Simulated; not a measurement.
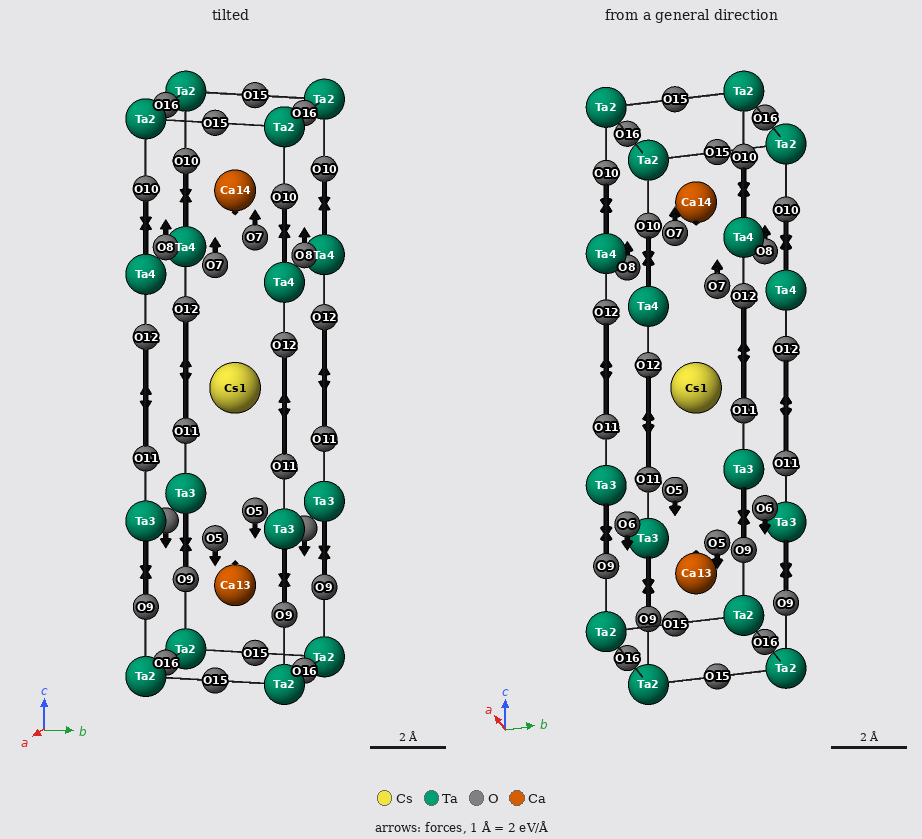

The crystal in a spheres-only representation, seen slightly off an axis and from a general direction. Lines trace the edges of the simulation cell. The arrows are the computed forces on the atoms.

System: CsCa2Ta3O10. Results below were computed with DFT, PAW plane waves, r2SCAN; the settings were a plane-wave cutoff of 500 eV, Brillouin-zone sampling on a 7×7×2 mesh, Fermi-Dirac smearing of 0.075 eV, no spin polarisation.

### Has this structure been optimised to equilibrium?

No. The atoms still feel forces of up to about 3.4 eV/Å, far above a usual threshold of 0.01 to 0.03 eV/Å.

### Identify the atom with the maximum force.

O11 and O12, about 3.4 eV/Å.

Shown is a structure as deposited in the Crystallography Open Database, as it stood before any relaxation. It was run through an electronic-structure code as a DFT input.

Timing: the run behind this (16 atoms in its input) needed 31 s on one thread (processor not recorded). The program was a development build.
